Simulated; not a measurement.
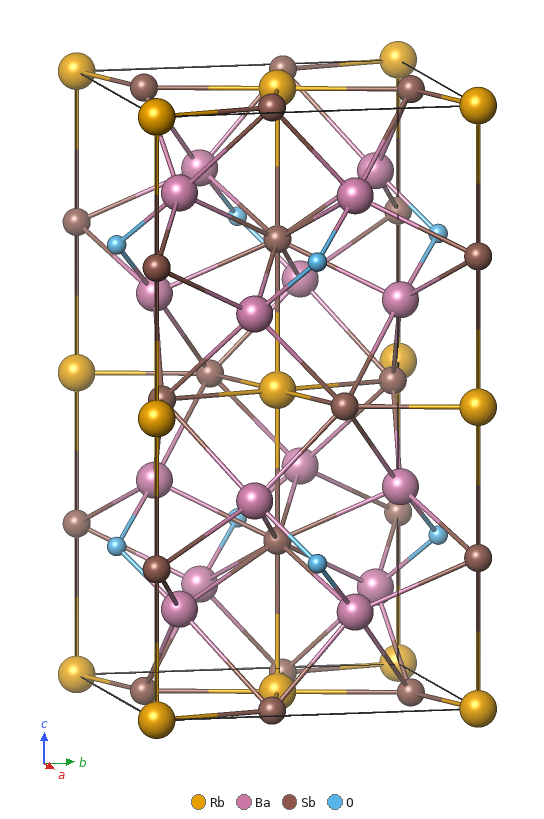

We look at a ball-and-stick model of the crystal slightly off an axis. The wireframe shows the conventional unit cell.

RbBa4Sb3O, space group I4/mcm (No. 140), a = 9.025 Å, b = 9.025 Å, c = 16.602 Å, α = 90.00°, β = 90.00°, γ = 90.00°. Starting structure: a structure listed in the Materials Project. Earlier steps of the study may have refined or changed the cell and positions. It was the input of a calculation with the program.

This one geometry was computed with an electronic-structure code (DFT, plane waves, PAW) at five levels of theory: HSE06, PBE0, PBE with spin-orbit coupling, PBE and r2SCAN. It was relaxed beforehand with r2SCAN.

> How does the band gap change with the level of theory?

PBE with spin-orbit coupling: a gap of 0.93 eV, indirect; PBE: a gap of 0.96 eV, indirect; r2SCAN: a gap of 1.21 eV, indirect; HSE06: a gap of 1.56 eV, indirect; PBE0: a gap of 2.22 eV, indirect.

> Collect the results in a table.

| level | cutoff (eV) | k-mesh of the run's cell | gap (eV) | pressure (GPa) |
| --- | --- | --- | --- | --- |
| HSE06 | 420 | 2×2×2 | 1.56 | -0.2 |
| PBE0 | 420 | 2×2×2 | 2.22 | -0.2 |
| PBE with spin-orbit coupling | 420 | 4×4×4 | 0.93 | 0.3 |
| PBE | 420 | 4×4×4 | 0.96 | 0.3 |
| r2SCAN | 500 | 4×4×4 | 1.21 | 0.0 |

Gaps are taken on the k-mesh, the band path or extra points of each run.

Cost: 5 timed runs behind this (inputs of 18 atoms) needed 6.7 to 97 s of wall time each (median 9.1 s), on one NVIDIA H100 GPU, with 4 threads of AMD EPYC 7R13 (Zen 3). Among them: PBE band structure, 6.7 s; r2SCAN single point, 6.8 s; PBE0 single point, 93 s; HSE06 single point, 97 s. This isn't a like-for-like benchmark. The hosts were shared, and the program was a development build.
